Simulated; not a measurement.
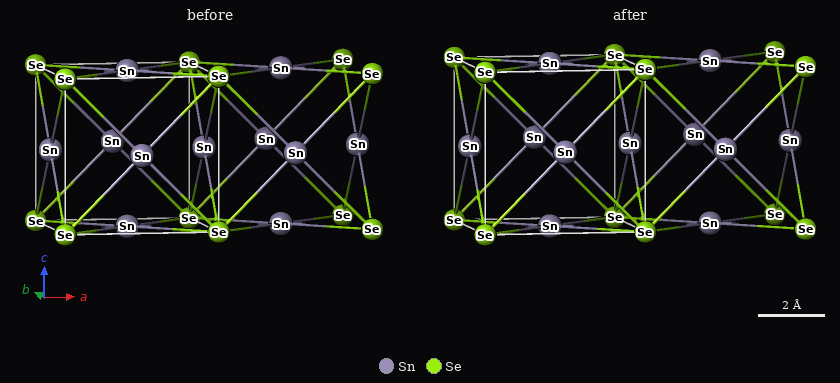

Left: a symmetric starting cell of Sn3Se. Right: the same structure after one change, at the same scale. A ball-and-stick model of the cell of the calculation, repeated 2 × 1 × 1 with one cell outlined, seen from a free direction.

Level of theory: DFT PBEsol, scalar-relativistic, plane waves, PAW. Settings: plane-wave cutoff 420 eV; k-point mesh 10 × 10 × 10; occupations gaussian; smearing width 0.1 eV; no spin polarisation.

**What was changed?**

All lengths are scaled by +4.3 % (volume +13.5 %), the atoms keeping their fractional coordinates. No relaxation follows. The starting cell wasn't computed here and needn't be at equilibrium, so the pressure needn't be due to the change alone.

**How do the computed properties respond?**

The pressure is −6.7 GPa (not all of it need come from the change, since the unchanged cell can be under pressure at this level too). All forces vanish by symmetry. Among the bonded contacts that change: Se–Sn 3.353 → 3.498 Å. The space group stays Pm-3m (No. 221).

The PBEsol single point behind this (4 atoms in its input) took 34 s on one thread (processor not recorded). Launch command: `dft run input.yaml --threads 1 --pin off --max-ram 1331MiB --backend cpu --events-out ev --progress --plain --runs-dir out`. The program was a development build.
